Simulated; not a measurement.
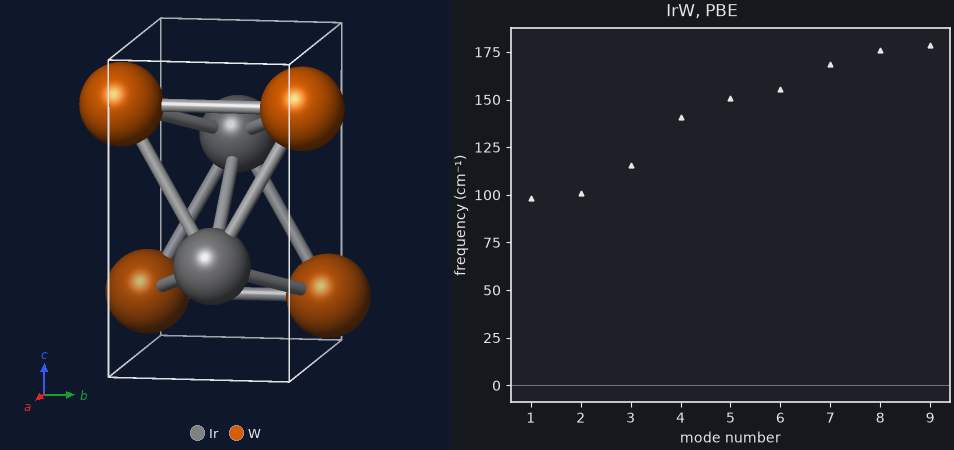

Plotted: zone-centre optical phonon frequencies (the three acoustic modes are left out) for IrW, space group Pmma (No. 51). The conventional cell is drawn beside the plot.

Structure:
```xyz
4
Lattice="4.4828 0.0000 0.0000 0.0000 2.7831 0.0000 0.0000 0.0000 4.8604" Properties=species:S:1:pos:R:3 pbc="T T T"
Ir    1.1207    1.3916    3.2872
Ir    3.3621    1.3916    1.5732
W     1.1207    0.0000    0.8375
W     3.3621    0.0000    4.0228
```

Method: harmonic phonon frequencies at the zone centre with atoms at rest in the given cell, without the long-range term of polar modes, the three translations left out, imaginary frequencies are negative; plane waves with PAW datasets, Γ-centred k mesh. Level: PBE, no spin polarisation.

- wave cutoff: 420 eV
- k mesh: 10×16×10
- occupations: Fermi–Dirac
- smearing width: 0.15 eV
- pressure: 0 GPa
- phonon method: linear response

> What do the frequencies say about stability?

No frequency is imaginary, so the structure is stable to these displacements (zone-boundary modes weren't tested here).

> What is the highest frequency?

The highest mode lies at 178.4 cm⁻¹.

Keep in mind: metal sensitive to the k mesh.

The computed values:

```
frequency (cm⁻¹)
            98.1
           100.8
           115.4
           141.1
           150.9
           155.4
           168.6
           176.2
           178.4
```

Cost: a run of the PBE phonon calculation behind this took 5.7 min (wall time) on one thread of AMD EPYC 9R45 (Zen 5), with a peak memory of 1.8 GiB. Command: `dft run input.yaml --threads 1 --pin off --max-ram 2560MiB --backend cpu --events-out ev --progress --plain --runs-dir out`. The host was shared, so the time is rough. The program was a development build.
